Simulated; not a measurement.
Here is a crystal structure:

```cif
data_structure
_symmetry_space_group_name_H-M 'P 1'
_symmetry_Int_Tables_number 1
_cell_length_a 3.9165
_cell_length_b 3.9165
_cell_length_c 8.7077
_cell_angle_alpha 90.000
_cell_angle_beta 90.000
_cell_angle_gamma 90.000
_cell_volume 133.57
loop_
_atom_site_label
_atom_site_type_symbol
_atom_site_fract_x
_atom_site_fract_y
_atom_site_fract_z
_atom_site_occupancy
Ta1 Ta 0.50000 0.50000 0.00000 1
Al1 Al 0.00000 0.00000 0.00000 1
Al2 Al 0.00000 0.50000 0.25000 1
Al3 Al 0.50000 0.00000 0.25000 1
Ta2 Ta 0.00000 0.00000 0.50000 1
Al4 Al 0.50000 0.50000 0.50000 1
Al5 Al 0.50000 0.00000 0.75000 1
Al6 Al 0.00000 0.50000 0.75000 1
```

What does this file describe?

Answer. Composition: TaAl₃. Space group: I4/mmm (No. 139). Lattice: body-centred tetragonal. In the cell are 2 Ta, 6 Al, which makes 2 formula units.

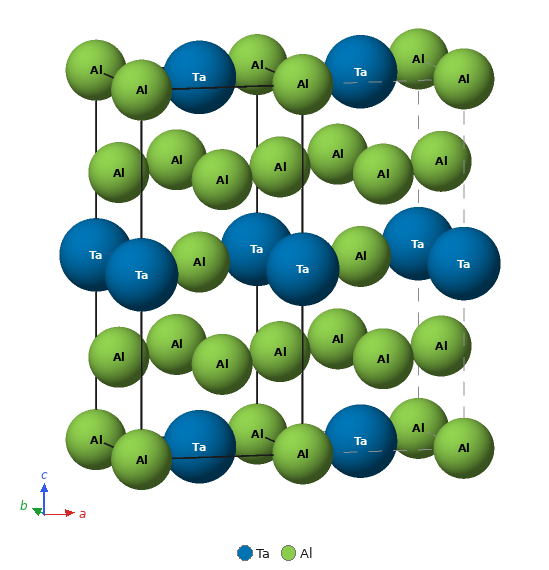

An orthographic spheres-only view of the structure, slightly off an axis. The solid frame is a single conventional unit cell within a 2×1×1 block.

Its origin is a measured structure from the Crystallography Open Database. The cell was then strained or its atoms displaced on purpose. An electronic-structure calculation with the program was run on it.

At this level of theory the run's own cell isn't at rest (stretched, at -11 GPa), so its distances can differ from those at equilibrium, the more so the softer the solid.

Run time: the run behind this (4 atoms in its input) took 3 min (wall time) on one thread of Arm Neoverse V1, with a peak memory of 3 GiB. The command was `dft run input.yaml --threads 1 --pin off --max-ram 4096MiB --backend cpu --events-out ev --progress --plain --runs-dir out`. The host was shared with other jobs. The program was a development build.
